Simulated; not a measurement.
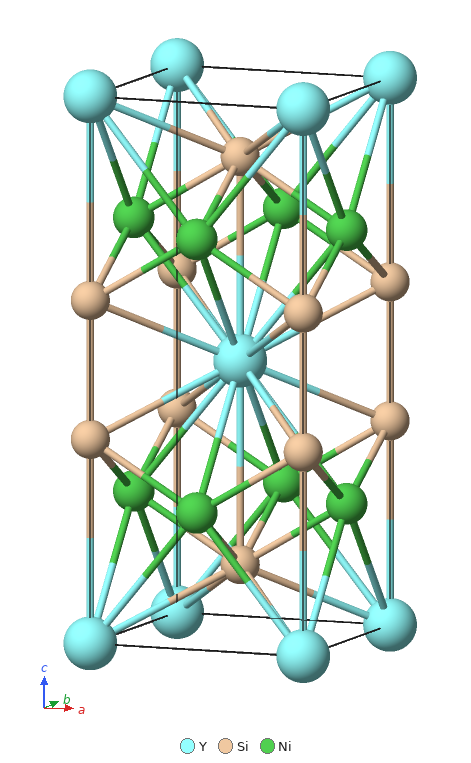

A ball-and-stick rendering, viewed slightly off an axis. Atoms at the boundary of the conventional unit cell (the box) are drawn once for each face, edge or corner they touch. Cell: a = 3.97 Å, b = 3.97 Å, c = 9.55 Å, α = 90.00°, β = 90.00°, γ = 90.00°.

Its origin is a structure as deposited in the Crystallography Open Database. Earlier steps of the study may have refined or changed the cell and positions. The program was used for an electronic-structure calculation on it.

Explain the picture.

Answer. Chemical formula YSi2Ni2. The structure has I4/mmm (No. 139) symmetry and a body-centred tetragonal lattice. Type of structure: ThCr₂Si₂ type. Cell content 2 Y, 4 Si, 4 Ni; Z = 2. Y is surrounded by ten Si and eight Ni (about 3.1 to 3.6 Å to Si, 3.1 Å to Ni). The neighbours of Si are five Y, four Ni and one Si (about 3.1 to 3.6 Å to Y, 2.3 Å to Ni, 2.4 Å to Si). The bonds build a three-dimensional framework.

Results below were computed with DFT PBE, scalar-relativistic, plane waves, PAW; the settings were a 420 eV plane-wave basis, k-points about 0.19 Å⁻¹ apart, Gaussian smearing of 0.1 eV, no spin polarisation (a spin-restricted run, not always the ground state).

What does the calculation say: metal or gapped?

Answer. No gap: in this calculation bands cross the Fermi level.

What does a Bader analysis give?

Answer. Y +1.65 e; Si -0.26 e; Ni -0.56 e.

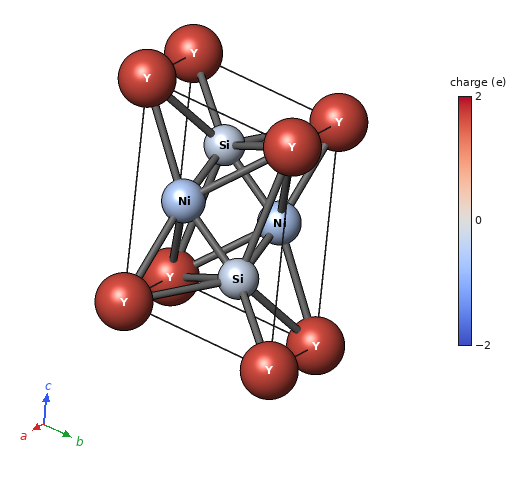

The atoms coloured by those charges. The run's cell of 5 atoms is drawn in a reduced setting, so axes and origin can differ from the first picture.

Has the structure come to rest?

Answer. Yes. All forces vanish to within 0.01 eV/Å. The pressure is 0.0 GPa, close to zero.

Timing: a run of the PBE single point behind this (5 atoms in its input) took 2.9 min of wall time on one thread of Arm Neoverse V1. The command was `dft run input.yaml --threads 1 --pin off --max-ram 2560MiB --backend cpu --events-out ev --progress --plain --runs-dir out`. The host was shared with other jobs. The program was a development build.
